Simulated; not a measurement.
System: a (100) slab cut from TiO (P-62m), ended by O planes, 18 atoms in the cell. Starting structure of the relaxation:

```cif
data_structure
_symmetry_space_group_name_H-M 'P 1'
_symmetry_Int_Tables_number 1
_cell_length_a 2.8742
_cell_length_b 5.0176
_cell_length_c 27.1099
_cell_angle_alpha 90.000
_cell_angle_beta 90.000
_cell_angle_gamma 90.000
_cell_volume 390.97
loop_
_atom_site_label
_atom_site_type_symbol
_atom_site_fract_x
_atom_site_fract_y
_atom_site_fract_z
_atom_site_occupancy
O1 O 0.00000 0.30329 0.27665 1
Ti1 Ti 0.50000 0.00000 0.28628 1
Ti2 Ti 0.00000 0.50000 0.33971 1
O2 O 0.00000 0.89342 0.33971 1
Ti3 Ti 0.50000 0.00000 0.39314 1
O3 O 0.00000 0.30329 0.40277 1
O4 O 0.00000 0.80329 0.43694 1
Ti4 Ti 0.50000 0.50000 0.44657 1
Ti5 Ti 0.00000 0.00000 0.50000 1
O5 O 0.00000 0.39342 0.50000 1
Ti6 Ti 0.50000 0.50000 0.55343 1
O6 O 0.00000 0.80329 0.56306 1
O7 O 0.00000 0.30329 0.59723 1
Ti7 Ti 0.50000 0.00000 0.60686 1
Ti8 Ti 0.00000 0.50000 0.66029 1
O8 O 0.00000 0.89342 0.66029 1
Ti9 Ti 0.50000 0.00000 0.71372 1
O9 O 0.00000 0.30329 0.72335 1
```

Method: DFT PBE, scalar-relativistic, plane waves, PAW, no spin polarisation, 12×7×1 k mesh, 420 eV cutoff.

What does the potential across the slab give for the work function?

The work function is 3.98 eV, the same on both faces. The two vacuum levels agree, so the slab has no net dipole along its normal. The outermost atoms are 12.3 Å apart, which leaves 14.8 Å of vacuum in a cell 27.1 Å high.

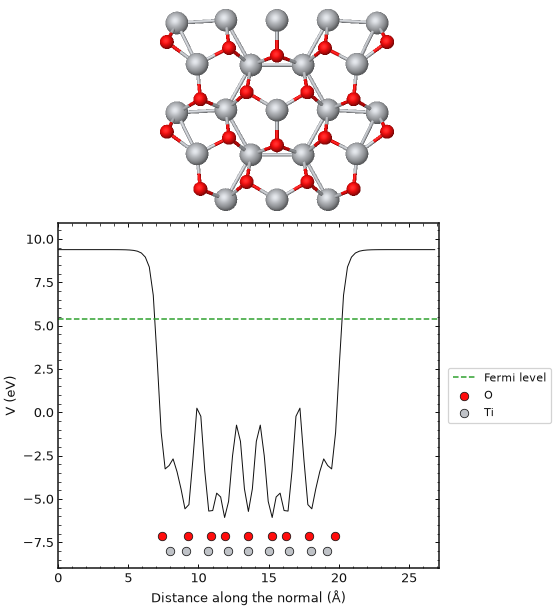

Plane-averaged electrostatic potential energy of an electron across the slab; circles at the bottom mark the heights of the atoms (positions after relaxation). The structure is drawn too.

Cost: the PBE relaxation behind this (18 atoms in its input) took 4.6 min of wall time on 2 threads of Intel Xeon 6975P-C (Granite Rapids), with a peak memory of 1.3 GiB. Launch command: `dft run input.yaml --threads 2 --pin off --max-ram 5120MiB --backend cpu --events-out ev --progress --plain --runs-dir out`. The host was shared, and the program was a development build.
